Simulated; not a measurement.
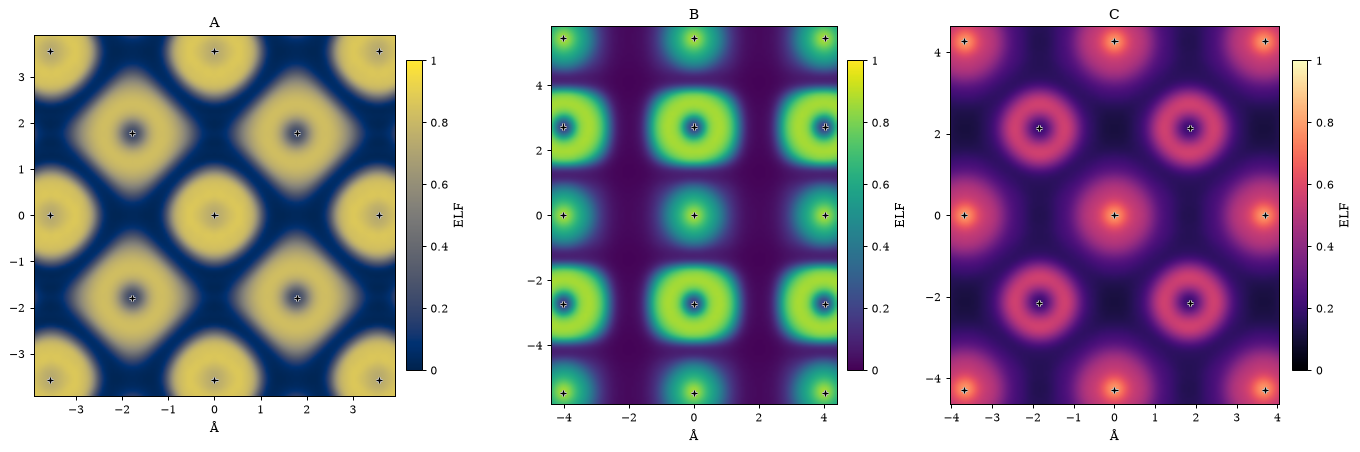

The ELF of 3 systems, each on a plane through atoms (crosses mark nuclei in the plane).

These are results of DFT r2SCAN, scalar-relativistic, plane waves, PAW, not measurements.

System 1: AgCl, the (100) plane of the conventional cell. Space group I4/mmm; changed on purpose from its base cell (strain +0.030 along x and y, -0.015 along z, atoms carried along).

```
Ag Cl
1.0
     2.85634   -2.85634    0.00000
     2.85634    2.85634    0.00000
     0.00000    0.00000    5.46311
Ag Cl
2 2
Cartesian
  2.8563 0.0000 0.0000
  0.0000 0.0000 2.7316
  0.0000 0.0000 0.0000
  2.8563 0.0000 2.7316
```

System 2: HgPd, the (11̄0) plane of the conventional cell. Space group P4/mmm; computed pressure about 4 GPa in this cell.

```
CELL_PARAMETERS angstrom
3.02995 0.00000 0.00000
0.00000 3.02995 0.00000
0.00000 0.00000 3.69200
ATOMIC_POSITIONS crystal
Hg 0.00000 0.00000 0.00000
Pd 0.50000 0.50000 0.50000
```

System 3: CaO, the (001) plane of the conventional cell. Space group I4/mmm; changed on purpose from its base cell (strain +0.030 along x and y, +0.000 along z, atoms carried along); computed pressure about −11 GPa in this cell.

```xyz
4
Lattice="2.5225 -2.5225 0.0000 2.5225 2.5225 0.0000 0.0000 0.0000 4.8980" Properties=species:S:1:pos:R:3 pbc="T T T"
Ca    0.0000    0.0000    0.0000
Ca    2.5225    0.0000    2.4490
O     2.5225    0.0000    0.0000
O     0.0000    0.0000    2.4490
```

### Match each panel to its system.

Panel A is system 3, CaO: the plane holds Ca and O. Ca–O (2.52 Å): the ELF is about 0.05 at the midpoint; an ionic contact with no shared pair. Panel B is system 1, AgCl: the plane holds Ag and Cl. Ag–Cl (2.73 Å): the ELF peaks at about 0.85 in the valence shell of Cl, 0.8 Å from its nucleus, and drops to about 0.10 between the two atoms: no localised pair shows between them. Panel C is system 2, HgPd: the plane holds Hg and Pd. Hg–Pd (2.83 Å): the ELF is about 0.20 at the midpoint (no shared electron pair shows on this line).

Time and hardware: 3 timed runs behind this (r2SCAN single point; inputs of 2 atoms) took 4.4 to 39 s of wall time each, on one thread of Arm Neoverse V1. Launch command: `dft run input.yaml --threads 1 --pin off --max-ram 2560MiB --backend cpu --events-out ev --progress --plain --runs-dir out`. The hosts were shared with other jobs. The program was a development build.
